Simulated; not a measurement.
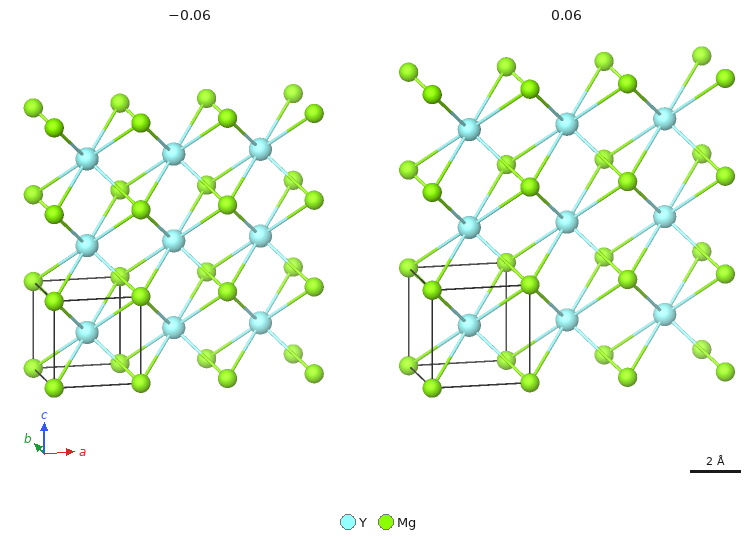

Solid YMg (set up in Pm-3m), under equal strain along all axes (cell held, atoms fixed by symmetry), with energies (extrapolated to zero smearing) counted from the relaxed crystal, which is the row at zero. The picture shows the first and the last member. A ball-and-stick model of the cell of the calculation, repeated 3 × 1 × 3 with one cell outlined, seen slightly off an axis.

Computed with an electronic-structure code: DFT PBE, scalar-relativistic, plane waves, PAW. Set-up: plane-wave cutoff 420 eV; k-point mesh 12 × 12 × 12; occupations gaussian; smearing width 0.1 eV; no spin polarisation.

| strain | energy (meV/atom) | a (Å) |
| --- | --- | --- |
| −0.06 | 133.08 | 3.575 |
| −0.04 | 56.75 | 3.651 |
| −0.02 | ? | ? |
| 0.0 | 0.00 | 3.803 |
| 0.02 | 12.35 | 3.879 |
| 0.04 | 47.09 | 3.955 |
| 0.06 | 101.01 | 4.031 |

Q: One row is withheld. What does the calculation give there?

A: A parabola through three neighbouring rows (−0.06, −0.04, 0.0) gives, with Lagrange weights, (−0.3333)(133.08) + (1.0000)(56.75) + (0.3333)(0.00) = 12.39 meV/atom. The calculation gives 13.58 meV/atom (a = 3.727 Å). The estimate is 1.19 meV/atom too low. From the first member to the last: Y–Y 3.575 → 4.031 Å, Mg–Y 3.096 → 3.491 Å.

The whole series:

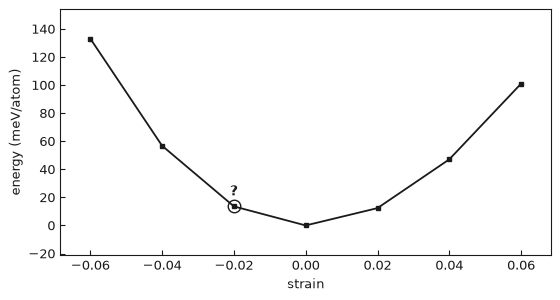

Run times: 7 of the runs behind this (PBE single point; inputs of 2 atoms) took 1.8 to 4.3 s of wall time each (median 2.2 s), on one thread (processor not recorded). Launch command of the longest: `dft run input.yaml --threads 1 --pin off --max-ram 1331MiB --backend cpu --events-out ev --progress --plain --runs-dir out`. The program was a development build.
